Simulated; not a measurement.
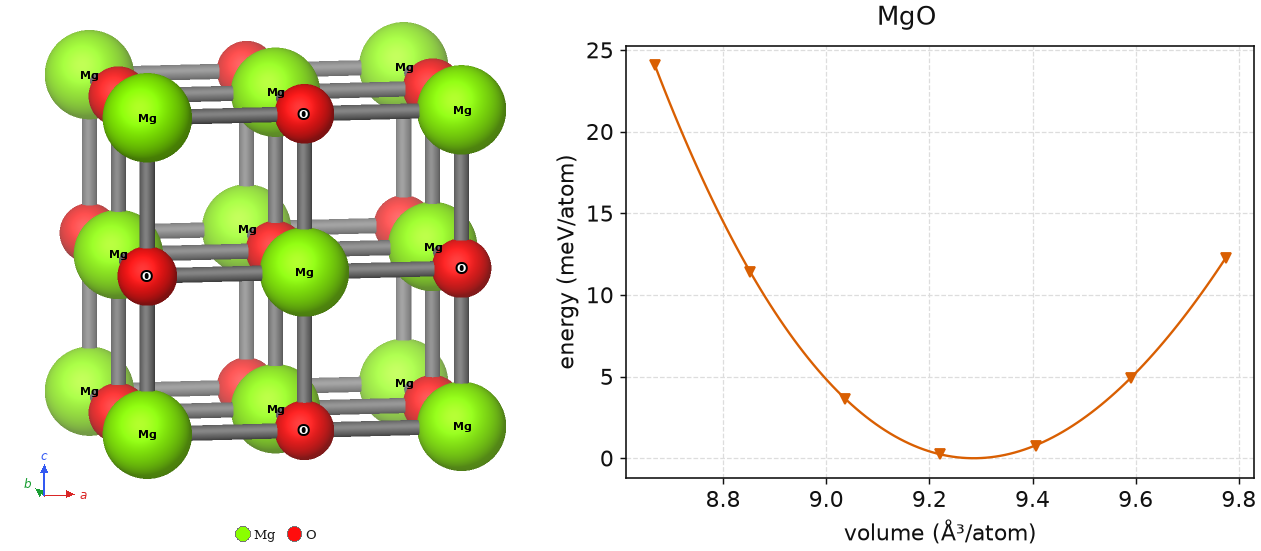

The picture above shows the energy against volume for MgO, space group Fm-3m (No. 225). The conventional cell is drawn beside the plot.

The given structure:
```
Mg O
1.0
     0.00000    2.09700    2.09700
     2.09700    0.00000    2.09700
     2.09700    2.09700    0.00000
Mg O
1 1
Cartesian
  0.0000 0.0000 0.0000
  2.0970 2.0970 2.0970
```

Method: all-electron LAPW DFT, no spin polarisation; energies at scaled volumes of the given cell, shape and fractions fixed, counted from the fit's minimum, third-order Birch-Murnaghan fit. Level: r2SCAN.

| setting | value |
| --- | --- |
| k mesh | 11×11×11 |
| occupations | Fermi–Dirac |
| smearing width | 0.05 eV |
| potentials | all electron LAPW, scalar relativistic |
| program settings | basis error eV/atom 0.001 |

This calculation gives: equilibrium volume 9.29 Å³/atom and bulk modulus 167 GPa.

Now Mg is replaced by Ca on all its sites, which gives CaO in the same structure. The second calculation uses k mesh 10×10×10. How do these quantities change?

The equilibrium volume rises from 9.29 to 13.78 Å³/atom (+48 %) and the bulk modulus falls from 167 to 117 GPa (−30 %).

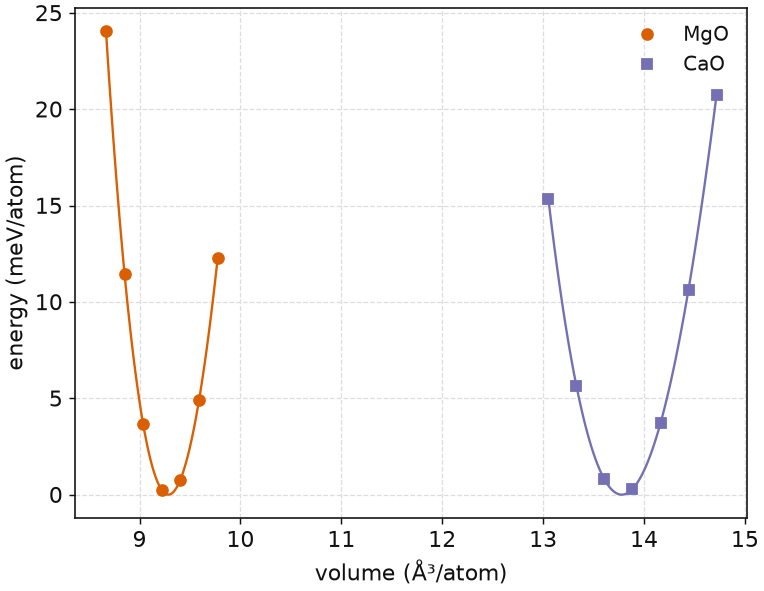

The two results together.

V0 and the bulk modulus come from third-order Birch–Murnaghan fits.

Of two timed runs behind this (r2SCAN equation of state; inputs of 2 atoms), the shorter needed 49 s of wall time and the longer 56 s, on one thread of Arm Neoverse V1. The hosts were shared, so the times are rough. The program was a development build.
